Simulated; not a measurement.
# Ge: one change and its effect

System: Ge (C2/m, 2 atoms in the cell).
Method of run A: DFT PBEsol, scalar-relativistic, plane waves, PAW, no spin polarisation.

The structure derives from an entry of the Crystallography Open Database. Text and figures count atoms from 1; the logs count them from 0 in places.

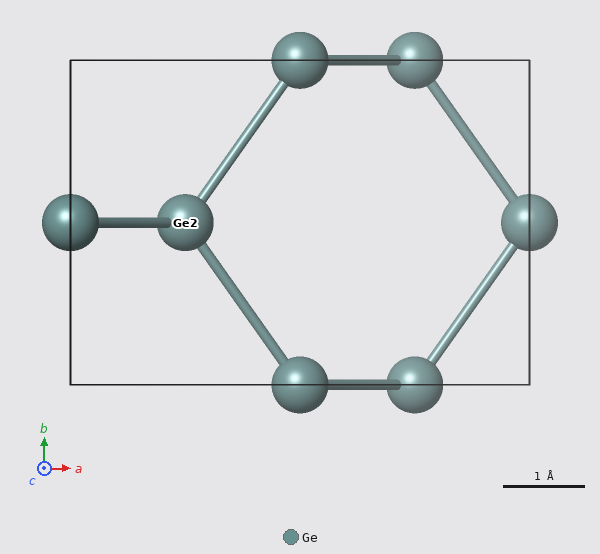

Fig. 1: The structure as given in the input (ball-and-stick view of the cell 2 times as large as that of the calculation, set on its symmetry axes, along the c axis; atoms are numbered from 1 in the order of the input).

**The input, run A**
```yaml
crystal:
  lattice:
    - [0.0, 2.8378807265, 2.8378807265]
    - [2.8378807265, 0.0, 2.8378807265]
    - [2.8378807265, 2.8378807265, 0.0]
  atoms:
    - { symbol: Ge, position: [0.4295248746, 0.5, 0.5] }
    - { symbol: Ge, position: [0.75, 0.75, 0.75] }
basis:
  ecutwfc: 420
kpoints:
  mp_grid: { grid: [18, 18, 18] }
hamiltonian:
  xc: pbesol
scf:
  occupations: { method: gaussian, width: 0.15 }
output:
  forces: true
  stress: true
  eigenvalues: true
```

Launched with:
```bash
dft run input.yaml --threads 2 --pin off --max-ram 5120MiB --backend cpu --events-out ev --progress --plain --runs-dir out
```

Hardware: 2 threads of Arm Neoverse V2, 24 GiB of memory available, shared host.

**Output, shortened to warnings, some set-up lines, iterations and results (run A)**
```
Basis set: ecut = 420 eV, 893 PW (Γ), exchange–correlation on 54×54×54 points (8 copies of the dense FFT grid, shifted against one another)
Symmetry: 4 space group operations
k-points: 1550 of 5832
Initial density: superposition of atomic densities (neutral atoms: chi_scale 0, normalization atom), corrected by the library's trained network
[...]
SCF iter   1: F=—  HF=-8506.564098 eV  |F-HF|=—  |Δ(HF+E_count)|=         —  Δρ=2.50e-3  dr2=2.92e-3  ethr=1.77e-3  ⟨swp⟩=5.3  Hψ=129451  notcnv=0
SCF iter   2: F=—  HF=-8506.562748 eV  |F-HF|=—  |Δ(HF+E_count)|=   1.35e-3  Δρ=1.77e-3  dr2=1.59e-3  ethr=1.04e-5  ⟨swp⟩=1.2  Hψ=40754  notcnv=0
SCF iter   3: F=—  HF=-8506.562863 eV  |F-HF|=—  |Δ(HF+E_count)|=   1.16e-4  Δρ=1.02e-3  dr2=2.28e-4  ethr=5.68e-6  ⟨swp⟩=2.0  Hψ=49617  notcnv=0
SCF iter   4: F=—  HF=-8506.562601 eV  |F-HF|=—  |Δ(HF+E_count)|=   2.62e-4  Δρ=3.64e-4  dr2=8.16e-5  ethr=8.15e-7  ⟨swp⟩=2.0  Hψ=46712  notcnv=0
SCF iter   5: F=—  HF=-8506.562628 eV  |F-HF|=—  |Δ(HF+E_count)|=   2.66e-5  Δρ=1.85e-4  dr2=1.17e-5  ethr=2.91e-7  ⟨swp⟩=2.0  Hψ=31970  notcnv=0
SCF iter   6: F=—  HF=-8506.562634 eV  |F-HF|=—  |Δ(HF+E_count)|=   5.92e-6  Δρ=2.63e-5  dr2=1.56e-7  ethr=4.18e-8  ⟨swp⟩=2.0  Hψ=49665  notcnv=0
SCF iter   7: F=-8506.562634 eV  HF=-8506.562634 eV  |F-HF|=1.04e-7  |Δ(HF+E_count)|=   2.86e-7  Δρ=1.57e-5  dr2=4.81e-8  ethr=3.57e-10  ⟨swp⟩=5.0  Hψ=110452  notcnv=0
SCF 1 converged in 7 iterations: F = -8506.562634 eV  dr2 = 4.81e-8
SCF converged after 7 iterations
Free energy (F): -8506.562634 eV
Harris-Foulkes:  -8506.562634 eV  (|F-HF|=1.04e-7)
Internal energy: -8506.559832 eV  (E = F + TS)
E sigma→0 (E₀):  -8506.561233 eV
Entropy (-TS):   -0.002802 eV (-1.401 meV/atom)
Fermi energy:    8.515643 eV
--- Per-component energies (eV) ---
  E_band       = -307.887548
  E_kinetic    = 223.332879
  E_local      = -4975.538553  (includes V_loc(G=0)·N_el)
  E_nonlocal   = 840.077618
  E_hartree    = 2179.735962
  E_xc         = -150.071642
  E_vxc        = -129.604693  (∫ρ·V_xc dr)
  E_paw        = -3957.709859  (= ΣΔE_a)
  E_vpaw       = -625.645964  (= ΣTr[D̂ρ^β])
  E_aug_tail   = 0.000681  (compensation charges beyond the density's cutoff)
  E_ewald      = -2668.222790
  E_core_change = 1.835872  (= ΣΔE_core)
  E_smearing   = -0.002802  (= −TS)
  E_closure    = -0.000000  (closes the sum)
  Σ components = -8506.562634   (vs F -8506.562634, Δ=0.00e0)
--- Forces (eV/Å), atoms counted from 1 ---
  atom   1  Ge    -1.13721466     2.14422844     2.14422844
  atom   2  Ge     1.13721466    -2.14422844    -2.14422844
  max |Σ_I F_I| component: 0.00e0 eV/Å
--- Stress (GPa, compression-positive) ---
        3.940951      -6.587240      -6.587240
       -6.587240       1.831989       2.601685
       -6.587240       2.601685       1.831989
  P = ⅓ Tr σ = 2.5350 GPa (25.350 kbar)
```

Run B used a changed input.

**The two runs side by side**

| quantity | run A | run B |
| --- | --- | --- |
| outcome | converged | converged |
| free energy per atom (eV) | −4253.2813 | −4253.4702 |
| energy per atom, smearing taken to zero (eV) | −4253.2806 | −4253.4700 |
| gap on the mesh (eV) | 0.00 | 0.00 |
| pressure (GPa) | 2.53 | 0.34 |
| largest force (eV/Å) | 3.239 | 1.078 |
| SCF iterations | 7 | 7 |
| irreducible k-points | 1550 | 865 |
| plane waves at Γ | 893 | 893 |
| wall time (shared host) | 30 s | 18 s |

What was changed in the input?

The change (lines with − go, lines with + come):
```diff
-    - { symbol: Ge, position: [0.4295248746, 0.5, 0.5] }
+    - { symbol: Ge, position: [0.4823812187, 0.5176187813, 0.4823812187] }
```

With the same functional and potentials, run B lies 188.9 meV per atom lower. The pressure goes from 2.53 to 0.34 GPa. The largest force goes from 3.239 to 1.078 eV/Å. The number of SCF iterations is the same. The irreducible k-points go from 1550 to 865. On the same kind of shared host run B took about 0.58 times as long.

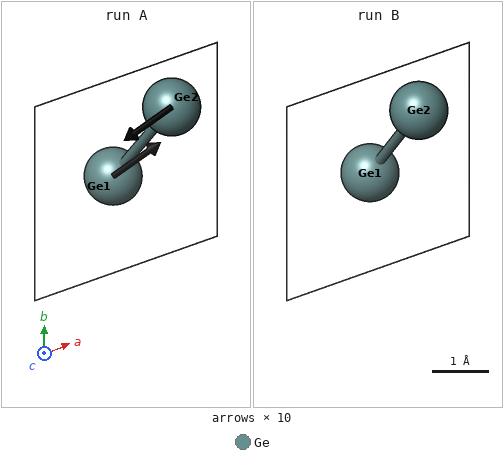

Fig. 2: The two input geometries at one scale (ball-and-stick view of the cell of the calculation, along the c axis). The black arrows on the first give the shifts of the atoms relative to the cell, magnified 10 times. The largest moves, 0.11 Å, are those of Ge1 and Ge2. The cell stays as it was. Among the contacts that change: Ge1–Ge2 2.694 → 2.517 Å.

**Output, shortened to warnings, some set-up lines, iterations and results (run B)**
```
Basis set: ecut = 420 eV, 893 PW (Γ), exchange–correlation on 54×54×54 points (8 copies of the dense FFT grid, shifted against one another)
Symmetry: 8 space group operations
k-points: 865 of 5832
Initial density: superposition of atomic densities (neutral atoms: chi_scale 0, normalization atom), corrected by the library's trained network
[...]
SCF iter   1: F=—  HF=-8506.941806 eV  |F-HF|=—  |Δ(HF+E_count)|=         —  Δρ=2.62e-3  dr2=3.67e-3  ethr=1.77e-3  ⟨swp⟩=5.2  Hψ=71602  notcnv=0
SCF iter   2: F=—  HF=-8506.940451 eV  |F-HF|=—  |Δ(HF+E_count)|=   1.36e-3  Δρ=1.85e-3  dr2=2.01e-3  ethr=1.31e-5  ⟨swp⟩=1.3  Hψ=22772  notcnv=0
SCF iter   3: F=—  HF=-8506.940535 eV  |F-HF|=—  |Δ(HF+E_count)|=   8.42e-5  Δρ=9.60e-4  dr2=2.30e-4  ethr=7.18e-6  ⟨swp⟩=2.0  Hψ=27682  notcnv=0
SCF iter   4: F=—  HF=-8506.940400 eV  |F-HF|=—  |Δ(HF+E_count)|=   1.36e-4  Δρ=3.16e-4  dr2=1.04e-4  ethr=8.21e-7  ⟨swp⟩=2.0  Hψ=27683  notcnv=0
SCF iter   5: F=—  HF=-8506.940399 eV  |F-HF|=—  |Δ(HF+E_count)|=   8.42e-7  Δρ=1.67e-4  dr2=2.86e-5  ethr=3.70e-7  ⟨swp⟩=2.0  Hψ=27446  notcnv=0
SCF iter   6: F=—  HF=-8506.940406 eV  |F-HF|=—  |Δ(HF+E_count)|=   7.36e-6  Δρ=4.22e-5  dr2=1.66e-6  ethr=1.02e-7  ⟨swp⟩=3.0  Hψ=27784  notcnv=0
SCF iter   7: F=-8506.940407 eV  HF=-8506.940407 eV  |F-HF|=3.74e-8  |Δ(HF+E_count)|=   1.12e-6  Δρ=1.17e-5  dr2=4.56e-8  ethr=3.57e-10  ⟨swp⟩=3.1  Hψ=63600  notcnv=0
SCF 1 converged in 7 iterations: F = -8506.940407 eV  dr2 = 4.56e-8
SCF converged after 7 iterations
Free energy (F): -8506.940407 eV
Harris-Foulkes:  -8506.940407 eV  (|F-HF|=3.74e-8)
Internal energy: -8506.939783 eV  (E = F + TS)
E sigma→0 (E₀):  -8506.940095 eV
Entropy (-TS):   -0.000624 eV (-0.312 meV/atom)
Fermi energy:    8.482442 eV
--- Per-component energies (eV) ---
  E_band       = -305.810446
  E_kinetic    = 223.030734
  E_local      = -4959.996380  (includes V_loc(G=0)·N_el)
  E_nonlocal   = 840.198520
  E_hartree    = 2173.372079
  E_xc         = -149.919381
  E_vxc        = -129.434378  (∫ρ·V_xc dr)
  E_paw        = -3958.109858  (= ΣΔE_a)
  E_vpaw       = -626.370983  (= ΣTr[D̂ρ^β])
  E_aug_tail   = 0.000725  (compensation charges beyond the density's cutoff)
  E_ewald      = -2677.352094
  E_core_change = 1.835872  (= ΣΔE_core)
  E_smearing   = -0.000624  (= −TS)
  E_closure    = 0.000000  (closes the sum)
  Σ components = -8506.940407   (vs F -8506.940407, Δ=0.00e0)
--- Forces (eV/Å), atoms counted from 1 ---
  atom   1  Ge     0.00000000     1.07841304    -0.00000000
  atom   2  Ge     0.00000000    -1.07841304     0.00000000
  max |Σ_I F_I| component: 7.05e-19 eV/Å
--- Stress (GPa, compression-positive) ---
        0.473906       0.000000      -2.964755
       -0.000000       0.070574       0.000000
       -2.964755       0.000000       0.473906
  P = ⅓ Tr σ = 0.3395 GPa (3.395 kbar)
```
